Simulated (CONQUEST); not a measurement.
**ZnSe: 7 runs along one coordinate**

System: ZnSe (4 atoms in the cell).
Method: Kohn-Sham DFT of a periodic cell, PBEsol, PseudoDojo NC PBEsol, no spin polarisation (CONQUEST 1.3).

The 7 runs differ only in the geometry, by an even scaling of the cell at fixed fractional positions. The structure derives from an entry of the Crystallography Open Database.

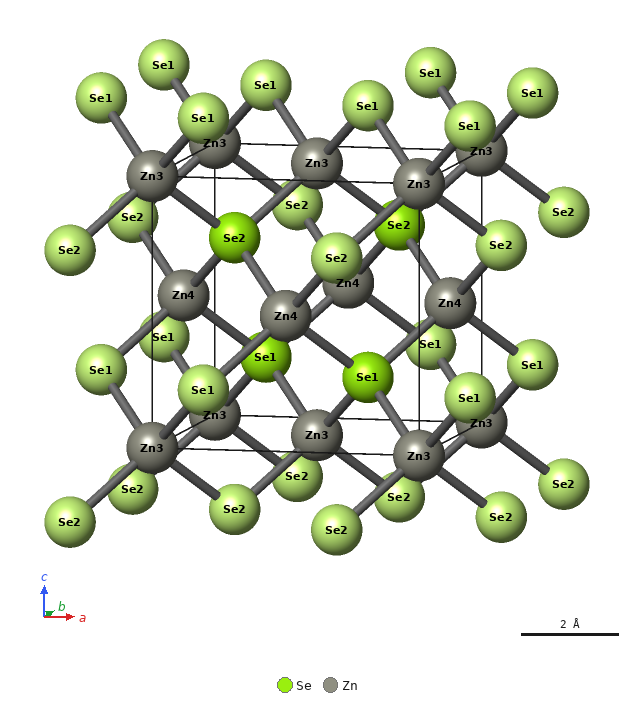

Figure 1. The structure of run 4 (ball-and-stick view of the cell 2 times as large as that of the calculation, set on its symmetry axes, seen slightly off an axis; neighbours outside the cell are drawn fainter; atoms are numbered from 1 in the order of the input). An atom can appear more than once, as a periodic image.

### Input of run 4
```
IO.Title ZnSe
IO.Coordinates coords.dat
IO.FractionalAtomicCoords T
IO.Iprint 2
IO.Iprint_init 1
General.NumberOfSpecies 2
General.PseudopotentialType hamann
AtomMove.TypeOfRun static
AtomMove.FullStress T
Grid.PointsAlongX 40
Grid.PointsAlongY 40
Grid.PointsAlongZ 60
DM.SolutionMethod diagon
Diag.MPMesh T
Diag.GammaCentred T
Diag.MPMeshX 7
Diag.MPMeshY 7
Diag.MPMeshZ 5
Diag.kT 0.00183747
minE.SCTolerance 1e-6
SC.MaxIters 100
IO.AtomChargeOutput T
%block ChemicalSpeciesLabel
1 78.960 Se
2 65.390 Zn
%endblock
```

Command:
```bash
OMP_NUM_THREADS=1 Conquest
```

Lattice vectors (Å) and fractional positions of run 4:
```
   4.007598    0.000000    0.000000
   0.000000    4.007598    0.000000
   0.000000    0.000000    5.667600
Se  0.000000  0.500000  0.250000
Se  0.500000  0.000000  0.750000
Zn  0.000000  0.000000  0.000000
Zn  0.500000  0.500000  0.500000
```

Run 2 has the same physical settings and fractional positions; its lattice vectors (Å) are:
```
   3.953435    0.000000    0.000000
   0.000000    3.953435    0.000000
   0.000000    0.000000    5.591001
```

### Results, with one run withheld

```tsv
run	volume per atom (Å³)	free energy per atom, from the lowest run given (meV)	pressure (GPa)	gap on the mesh (eV)
1	21.391	27.62	5.61	1.71
2	21.846	?	?	?
3	22.301	5.58	2.32	1.49
4	22.757	0.94	0.97	1.39
5	23.212	0.00	−0.29	1.30
6	23.667	2.40	−1.37	1.21
7	24.122	7.76	−2.48	1.13
```

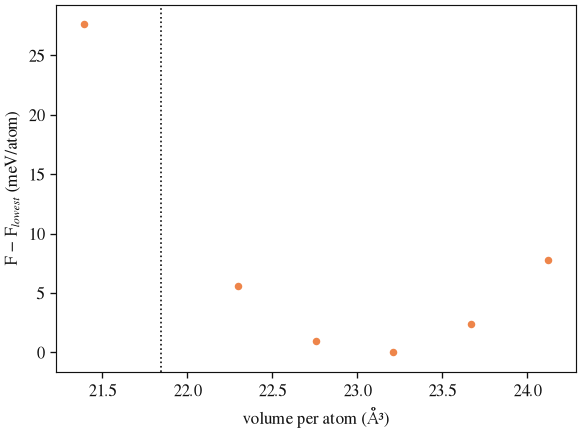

Figure 2. Free energy per atom of the runs given; the dotted line marks run 2.

Fit the runs given and predict run 2.

A cubic polynomial in V^(−2/3) (the Birch–Murnaghan form), fitted to the 6 runs given, misses them by at most 0.01 meV per atom. With x = V^(−2/3) − 0.12408 Å⁻², it reads F = 0.34208 + 1054.2 x + 6.5122e+05 x² + 9.9527e+05 x³ (meV per atom). At run 2 it gives 14.31 meV per atom, and the run itself gives 14.25. The slope of the fit gives a pressure −dF/dV of 3.85 GPa there, and the run prints 3.79 GPa. The two needn't agree exactly: the fit is approximate, and the printed stress carries an error of its own. The fit has its minimum at 23.106 Å³ per atom, where V d²F/dV² gives 60.8 GPa: the bulk modulus at this level, since symmetry fixes the shape and the positions. The gap on the mesh goes, without turning, from 1.71 eV in run 1 to 1.13 eV in run 7; run 2 has 1.60 eV. These are gaps of this functional on this mesh, which can miss the band edges; they aren't the measured gap.

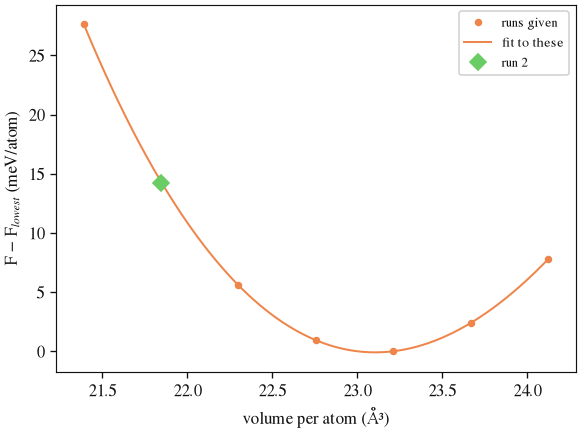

Figure 3. The fit and the withheld run.

### Some lines of the output (run 2)
```
[...]
      Using Fermi-Dirac smearing
          DFT Total Energy                 :      -660.058312759534715 Ha
          DFT Total Energy                 :      -660.089860362952777 Ha
          DFT Total Energy                 :      -660.090449669807754 Ha
          DFT Total Energy                 :      -660.090465125950914 Ha
          DFT Total Energy                 :      -660.090465385422476 Ha
          DFT Total Energy                 :      -660.090465400030553 Ha
      |* DFT total energy        =      -660.090465400030553 Ha
    force: Average pressure:      3.79176421 GPa
```

Notes: With a small basis of atomic orbitals these values can differ much from converged plane-wave results.

Run times: 7 timed runs behind this (PBEsol equation of state) took 44 to 57 s of wall time each (median 54 s), on one thread of AMD EPYC 7R43 (Zen 3). The hosts were shared with other jobs.
